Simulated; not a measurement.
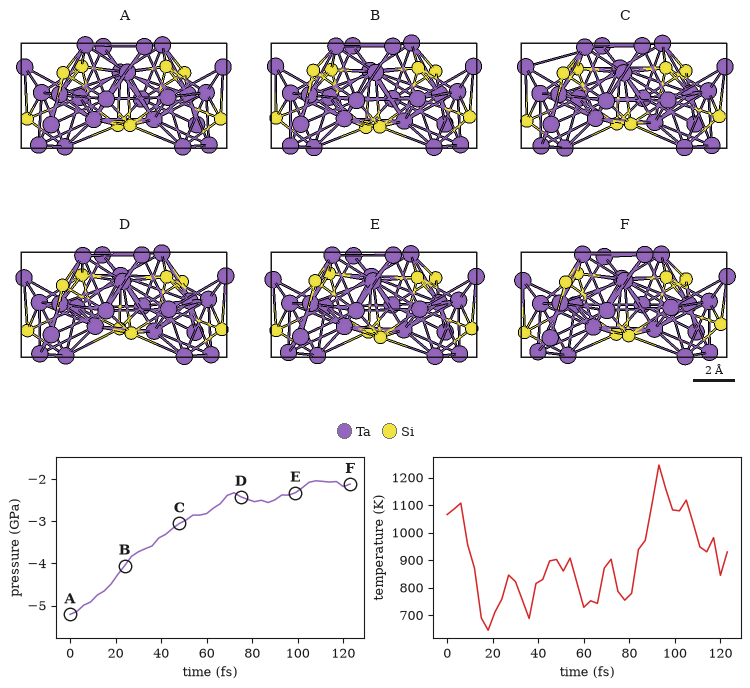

First-principles dynamics of a 32-atom cell of Ta3Si (set up in P4_2/n), 123 fs long. It starts from the last geometry of an earlier run, with fresh velocities. Frames (A at 0 fs, B at 24 fs, C at 48 fs, D at 75 fs, E at 99 fs, F at 123 fs) and the history of the run. A ball-and-stick model of the simulation cell, seen along the b axis. Bonds to atoms that aren't drawn are left out.

Theory: DFT PBEsol, scalar-relativistic, plane waves, PAW. Settings: plane-wave cutoff 420 eV; k-point mesh 2 × 2 × 4; Fermi-Dirac smearing 0.0948 eV; volume 1.03 times that of the reference cell; Langevin thermostat (NVT); set temperature 1100 K; time step 3 fs; friction 0.02 per fs.

### Describe the run.

Root-mean-square distances from the starting positions over the second half, with the common drift of all atoms taken out: Si 0.19 Å, Ta 0.16 Å. The run lasts only 123 fs, too short to tell vibration from diffusion. Over the second half the temperature averages 950 K (spread ±142 K). The potential energy still changes at the end, so equilibrium isn't shown. The potential energy in the second half lies on average 112 meV per atom above the first frame. The mean pressure there is −2.3 GPa.

The run took 30 min on 4 threads of Intel(R) Xeon(R) Processor @ 2.50GHz (Skylake/Cascade Lake) (shared host), peak memory 2.9 GiB.
